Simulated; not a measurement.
## Energy of CuTe along a strain of the cell

System: CuTe (Pmmn, 4 atoms in the cell).
Method: Kohn-Sham DFT of a periodic cell, PBEsol, all-electron LAPW, scalar-relativistic, no spin polarisation.

The 5 runs differ only in the geometry, by a strain of the cell at fixed fractional positions. Against run 3, the strain is εzz = η. The structure derives from an entry of the Crystallography Open Database.

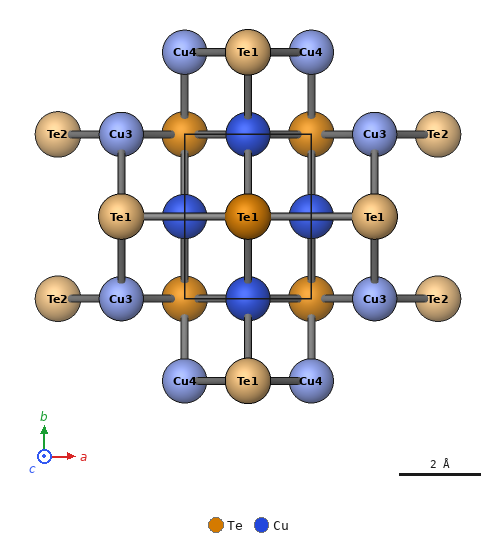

Figure 1. The structure of run 3 (ball-and-stick view of the cell of the calculation, along the c axis; neighbours outside the cell are drawn fainter; atoms are numbered from 1 in the order of the input).

**Input of run 3**
```yaml
crystal:
  lattice:
    - [3.155, 0.0, 0.0]
    - [0.0, 4.092, 0.0]
    - [0.0, 0.0, 6.956]
  atoms:
    - { symbol: Te, position: [0.5, 0.5, 0.7787] }
    - { symbol: Te, position: [0.0, 0.0, 0.2213] }
    - { symbol: Cu, position: [0.5, 0.0, 0.5473] }
    - { symbol: Cu, position: [0.0, 0.5, 0.4527] }
kpoints:
  mp_grid: { grid: [8, 7, 4] }
  band_path:
    path:
      - [0.0, 0.0, 0.0]
      - [0.5, 0.0, 0.0]
      - [0.5, 0.5, 0.0]
      - [0.0, 0.5, 0.0]
      - [0.0, 0.0, 0.0]
      - [0.0, 0.0, 0.5]
      - [0.5, 0.0, 0.5]
      - [0.5, 0.5, 0.5]
    npoints: 8
scf:
  occupations: { method: fermi_dirac, width: 0.05 }
hamiltonian:
  xc: pbesol
  pseudopotentials: { kind: all_electron, lapw: { basis_error: 0.002 } }
output:
  forces: true
  stress: true
  eigenvalues: true
```

Command:
```bash
dft run input.yaml --threads 2 --pin off --max-ram 8192MiB --backend cpu --events-out ev --progress --plain --runs-dir out
```

Run 4 differs from it as follows:
```diff
-    - [0.0, 0.0, 6.956]
+    - [0.0, 0.0, 7.09512]
```

**Results, with one run withheld**

| run | strain parameter η (%) | free energy per atom, from the lowest run given (meV) | pressure (GPa) |
| --- | --- | --- | --- |
| 1 | −4.0000 | 3.81 | 0.38 |
| 2 | −2.0000 | 0.00 | −1.29 |
| 3 | 0.0000 | 2.68 | −2.74 |
| 4 | 2.0000 | ? | ? |
| 5 | 4.0000 | 24.28 | −5.08 |

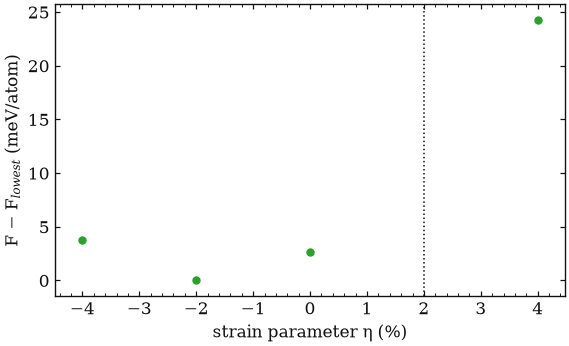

Figure 2. Free energy per atom of the runs given; the dotted line marks run 4.

Estimate the energy of run 4 from the others.

A quadratic polynomial in the coordinate, fitted to the 4 runs given, misses them by at most 0.24 meV per atom. With x = η + 0.5000, it reads F = 1.397 + 1.8539 x + 0.71949 x² (meV per atom). At run 4 it gives 10.53 meV per atom, and the run itself gives 11.04. The fit has its minimum at η = −1.7883 %. So low a polynomial doesn't follow these energies more closely.

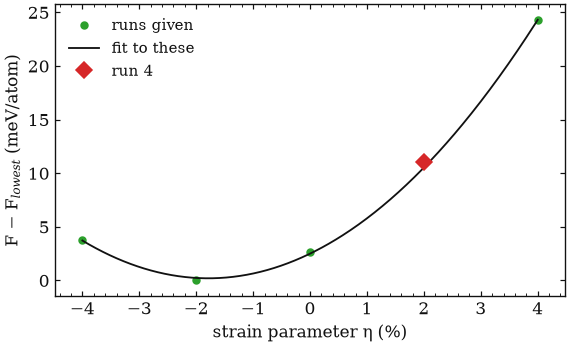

Figure 3. The fit and the withheld run.

**Output, shortened to warnings, some set-up lines, iterations and results (run 4)**
```
Basis set: ecut = 264.0922771521597 eV, 889 PW (Γ), exchange–correlation at level 2
Symmetry: 8 space group operations
k-points: 60 of 224
Initial density: superposition of atomic densities (chi_scale 0.1, normalization cell, long waves kept (reshape's long-wave potential 0.17 eV rms))
[...]
SCF iter   1: F=—  HF=-459609.528343 eV  |F-HF|=—  |Δ(HF+E_count)|=         —  Δρ=3.22e-2  dr2=1.38e0  ethr=1.60e-3  ⟨swp⟩=2.0  Hψ=20638  notcnv=0
SCF iter   2: F=—  HF=-459611.436820 eV  |F-HF|=—  |Δ(HF+E_count)|=    1.91e0  Δρ=2.71e-2  dr2=4.50e0  ethr=1.60e-3  ⟨swp⟩=3.5  Hψ=10840  notcnv=0
SCF iter   3: F=—  HF=-459608.451886 eV  |F-HF|=—  |Δ(HF+E_count)|=    2.98e0  Δρ=1.22e-2  dr2=8.09e-1  ethr=1.60e-3  ⟨swp⟩=3.0  Hψ=9695  notcnv=0
SCF iter   4: F=—  HF=-459607.877451 eV  |F-HF|=—  |Δ(HF+E_count)|=   5.74e-1  Δρ=3.25e-3  dr2=3.60e-2  ethr=4.17e-5  ⟨swp⟩=2.0  Hψ=15873  notcnv=0
SCF iter   5: F=—  HF=-459607.866139 eV  |F-HF|=—  |Δ(HF+E_count)|=         —  Δρ=1.17e-3  dr2=2.69e-3  ethr=4.17e-5  ⟨swp⟩=2.0  Hψ=8676  notcnv=0
SCF iter   6: F=—  HF=-459607.864927 eV  |F-HF|=—  |Δ(HF+E_count)|=   1.21e-3  Δρ=3.46e-4  dr2=3.65e-4  ethr=3.13e-6  ⟨swp⟩=2.0  Hψ=8646  notcnv=0
SCF iter   7: F=—  HF=-459607.864871 eV  |F-HF|=—  |Δ(HF+E_count)|=   5.59e-5  Δρ=6.44e-5  dr2=6.01e-6  ethr=4.24e-7  ⟨swp⟩=2.0  Hψ=8646  notcnv=0
SCF iter   8: F=—  HF=-459607.864869 eV  |F-HF|=—  |Δ(HF+E_count)|=   1.81e-6  Δρ=2.34e-5  dr2=8.38e-7  ethr=6.99e-9  ⟨swp⟩=2.0  Hψ=8646  notcnv=0
SCF iter   9: F=-459607.864869 eV  HF=-459607.864869 eV  |F-HF|=2.08e-8  |Δ(HF+E_count)|=   2.76e-7  Δρ=4.23e-6  dr2=1.09e-8  ethr=9.75e-10  ⟨swp⟩=2.0  Hψ=8646  notcnv=0
SCF 1 converged in 9 iterations: F = -459607.864869 eV  dr2 = 1.09e-8
the search or the solves at the SCF's close seem to have found levels that the self-consistency loop had missed (the run counts 1). By its estimate they hold under 1e-12 electrons; where the run keeps them, the occupations were computed again with them
NSCF: frozen V_eff on 57 k-points
SCF converged after 9 iterations
Free energy (F): -459607.864869 eV
Harris-Foulkes:  -459607.864869 eV  (|F-HF|=2.08e-8)
Internal energy: -459607.851903 eV  (E = F + TS)
E sigma→0 (E₀):  -459607.858386 eV
Entropy (-TS):   -0.012966 eV (-3.242 meV/atom)
Fermi energy:    12.023873 eV
--- Per-component energies (eV) ---
  E_band       = -3072.406511
  E_kinetic    = 481839.793285
  E_xc         = -13030.086131
  E_electrostatic = -928417.559057  (all electrons and nuclei)
  E_smearing   = -0.012966  (= −TS)
  E_closure    = 0.000000  (closes the sum)
  E_atoms      = -459591.985698  (free atoms, spherical and without spin; not in F)
  Σ components = -459607.864869   (vs F -459607.864869, Δ=0.00e0)
  Basis errors (estimates in eV, not in F): energy 7.5e-4 per atom: plane waves 6.8e-4 (3.9e-4 summed), levels above the bands 2.0e-73, relativity 3.7e-8, radial functions 7.1e-5, core shells 2.6e-8; eigenvalues (radial functions only) 1.4e-6; not estimated: angular momenta, meshes, grids; target …
--- Forces (eV/Å), atoms counted from 1 ---
  atom   1  Te     0.00000000    -0.00000000    -0.51266395
  atom   2  Te     0.00000000     0.00000000     0.51266395
  atom   3  Cu     0.00000000    -0.00000000    -0.12158258
  atom   4  Cu     0.00000000     0.00000000     0.12158258
  max |Σ_I F_I| component: 0.00e0 eV/Å
--- Stress (GPa, compression-positive) ---
       -3.813173       0.000000      -0.000000
        0.000000      -4.271350      -0.000000
       -0.000000      -0.000000      -3.890435
  P = ⅓ Tr σ = -3.9917 GPa (-39.917 kbar)
```

Time and hardware: 5 timed runs behind this (PBEsol band structure; inputs of 4 atoms) took 95 s to 1.9 min of wall time each (median 1.8 min), on 2 threads of Intel Xeon at 2.5 GHz (Skylake/Cascade Lake). The hosts were shared with other jobs. The program was a development build.
